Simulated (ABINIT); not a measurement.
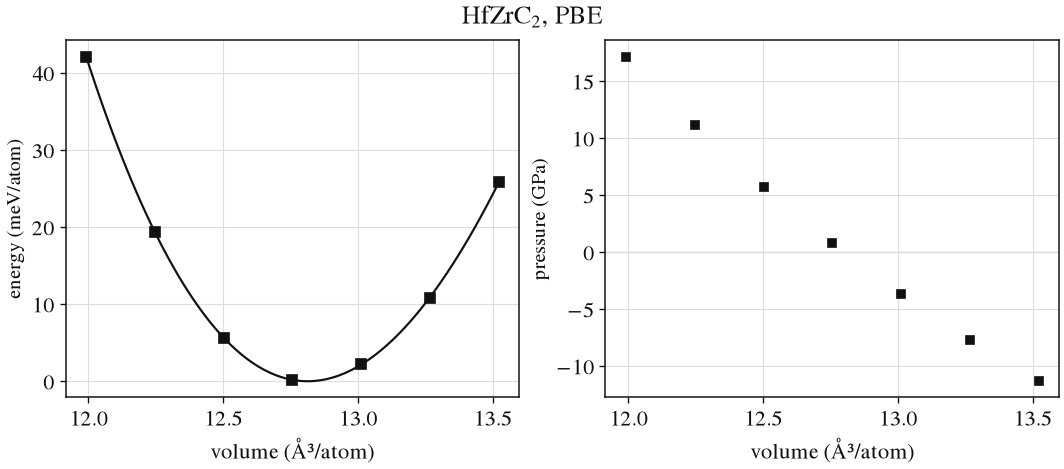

Method: plane-wave DFT, no spin polarisation; energies at scaled volumes of the given cell, shape and fractions fixed, counted from the fit's minimum, third-order Birch-Murnaghan fit (ABINIT 10.8.3). Level: PBE.

```tsv
setting	value
k mesh	8×8×6
occupations	Fermi–Dirac
smearing width	0.05 eV
potentials	JTH PAW PBE v2.0
wave cutoff	517 eV
program settings	ecut fine grid 1034.03 eV
```

Cell as given: a = 3.306 Å, b = 3.306 Å, c = 4.668 Å, α = 90.00°, β = 90.00°, γ = 90.00°; 4 atoms.

**Figure.** Energy and pressure against volume for HfZrC₂, space group P4/mmm (No. 123).

A third-order Birch–Murnaghan fit gives V0 = 12.81 Å³/atom, B0 = 230 GPa and B′ = 3.9. The energy is 42.09 meV/atom at volume 11.99 Å³/atom and 25.79 meV/atom at 13.52 Å³/atom; the lowest computed point is at volume 12.76 Å³/atom (0.14 meV/atom), and no other minimum shows. The pressure falls from 17.16 GPa at volume 11.99 Å³/atom to −11.33 GPa at 13.52 Å³/atom, and changes sign near 12.80 Å³/atom.

Caveats: pressures at fixed basis lie under the slope of the energies; the atomic fractions, and in a volume scan the shape, are frozen while scaling, which makes layered, chain and framework solids too stiff.

Input of the run:
```
# Datasets: one volume each
ndtset 7
getwfk -1
scalecart1 3*0.9795861087
scalecart2 3*0.9864848297
scalecart3 3*0.9932883884
scalecart4 3*1.0000000000
scalecart5 3*1.0066227096
scalecart6 3*1.0131594038
scalecart7 3*1.0196128224

# Pseudopotentials
pp_dirpath "./"
pseudos "Hf.GGA_PBE-JTH.xml, Zr.GGA_PBE-JTH.xml, C.GGA_PBE-JTH.xml"

# Structure
acell 3.30629832 3.30629832 4.6678928 Angstrom
rprim
     1.0000000000     0.0000000000     0.0000000000
     0.0000000000     1.0000000000     0.0000000000
     0.0000000000     0.0000000000     1.0000000000
ntypat 3
znucl 72 40 6
natom 4
typat 1 2 3 3
xred
     0.0000000000     0.0000000000     0.0000000000
     0.5000000000     0.5000000000     0.5000000000
     0.5000000000     0.5000000000     0.0000000000
     0.0000000000     0.0000000000     0.5000000000

# Plane-wave basis
ecut 19.0
pawecutdg 38.0

# k points
kptopt 1
ngkpt 8 8 6
nshiftk 1
shiftk 0.0 0.0 0.0

# Exchange and correlation
ixc 11

# Bands and occupations
nband 20
occopt 3
tsmear 0.05 eV

# SCF cycle
nstep 100
tolvrs 1.0e-9

# Output
iomode 3
prtwf 1
prtden 0
prteig 0
prtebands 0
enunit 1
```

Run as:
```bash
abinit run.abi > log 2>&1
```

The PBE equation of state behind this (4 atoms in its input) took 5.9 min (wall time) on one thread of Arm Neoverse V1. The host was shared, so the time is rough.
